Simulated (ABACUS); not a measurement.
## Pb: 7 runs along one coordinate

System: Pb (2 atoms in the cell).
Method: Kohn-Sham DFT of a periodic cell, PBE, PseudoDojo NC SR 0.4.1 PBE standard, no spin polarisation (ABACUS 3.10.1).

The 7 runs differ only in the geometry, by an even scaling of the cell at fixed fractional positions. The structure derives from an entry of the Crystallography Open Database.

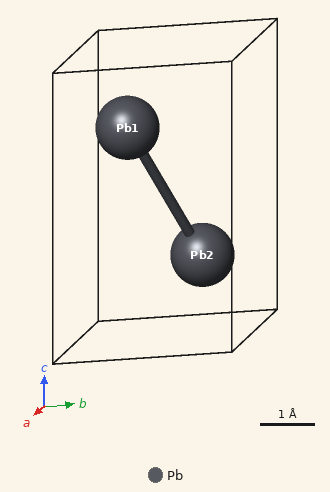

Figure 1. The structure of run 4 (ball-and-stick view of the cell of the calculation, seen slightly off an axis; atoms are numbered from 1 in the order of the input).

### Input of run 4
```
INPUT_PARAMETERS
suffix              Pb
calculation         scf
basis_type          lcao
pseudo_dir          ./
orbital_dir         ./
symmetry            1
dft_functional      pbe
ecutwfc             100
pseudo_rcut         10
nspin               1
nbands              18
ks_solver           genelpa
smearing_method     fd
smearing_sigma      0.00367493
scf_thr             1e-07
scf_nmax            100
mixing_type         broyden
mixing_beta         0.7
cal_force           1
cal_stress          1
out_mul             1
```

### File STRU of run 4
```
ATOMIC_SPECIES
Pb 207.2000 Pb.upf

NUMERICAL_ORBITAL
Pb_confined-atom_8au_2s2p2d.orb

LATTICE_CONSTANT
1.8897261246

LATTICE_VECTORS
3.4800000000 0.0000000000 0.0000000000
-1.7400000000 3.0137684052 0.0000000000
0.0000000000 0.0000000000 5.5900000000

ATOMIC_POSITIONS
Direct

Pb
0.0
2
0.6666666667 0.3333333333 0.7500000000 1 1 1
0.3333333333 0.6666666667 0.2500000000 1 1 1
```

### File KPT of run 4
```
K_POINTS
0
Gamma
9 9 5 0 0 0
```

Command:
```bash
OMP_NUM_THREADS=1 mpirun -np 4 abacus > log
```

Run 6 differs from it as follows:
```diff
-3.4800000000 0.0000000000 0.0000000000
--1.7400000000 3.0137684052 0.0000000000
-0.0000000000 0.0000000000 5.5900000000
+3.5257947253 0.0000000000 0.0000000000
+-1.7628973626 3.0534278007 0.0000000000
+0.0000000000 0.0000000000 5.6635610674
```

### Results, with one run withheld

| run | volume per atom (Å³) | free energy per atom, from the lowest run given (meV) | pressure (GPa) |
| --- | --- | --- | --- |
| 1 | 27.555 | 134.76 | 10.19 |
| 2 | 28.141 | 100.40 | 8.62 |
| 3 | 28.727 | 71.50 | 7.22 |
| 4 | 29.314 | 47.42 | 5.95 |
| 5 | 29.900 | 27.78 | 4.81 |
| 6 | 30.486 | ? | ? |
| 7 | 31.073 | 0.00 | 2.85 |

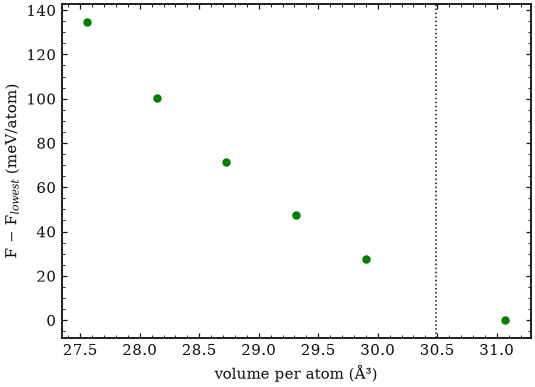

Figure 2. Free energy per atom of the runs given; the dotted line marks run 6.

Estimate the energy of run 6 from the others.

A cubic polynomial in V^(−2/3) (the Birch–Murnaghan form), fitted to the 6 runs given, misses them by at most 0.01 meV per atom. With x = V^(−2/3) − 0.10575 Å⁻², it reads F = 56.5 + 16578 x + 9.3847e+05 x² + 3.217e+06 x³ (meV per atom). At run 6 it gives 12.11 meV per atom, and the run itself gives 12.15. The slope of the fit gives a pressure −dF/dV of 3.78 GPa there, and the run prints 3.78 GPa. The fit has no minimum inside this range.

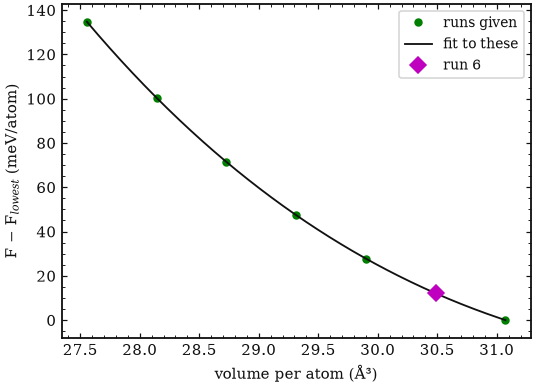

Figure 3. The fit and the withheld run.

### Some lines of the output (run 6)
```
[...]
                          Volume (Bohr^3) = 411.463
                             Volume (A^3) = 60.9725
 E_Fermi        0.8376587672         11.3969322142
 E_Fermi        0.8343343727         11.3517015064
 E_Fermi        0.8337809832         11.3441722552
 E_Fermi        0.8335226757         11.3406578021
 E_Fermi        0.8335184037         11.3405996778
 E_Fermi        0.8335182215         11.3405971995
 E_KS(sigma->0) -281.5137718321      -3830.1913623886
 E_Fermi        0.8335183278         11.3405986455
 final etot is -3830.1972567 eV
 EFERMI = 11.340598645 eV
 TOTAL-PRESSURE: 37.798830 KBAR
 !FINAL_ETOT_IS -3830.1972567281945885 eV
```

Notes: Points of doubt noted for this run: home made orbitals. Spin–orbit coupling is left out, which matters for Pb.

Wall time of the runs with 2 atoms in the input: PBE single point, 3 s; PBE equation of state (6 runs), 2.9 to 3.4 s each. They ran on 4 MPI ranks of Intel Xeon Platinum 8581C (Emerald Rapids). The times give a sense of scale, and aren't a controlled comparison. The hosts were shared with other jobs, which can slow a run.
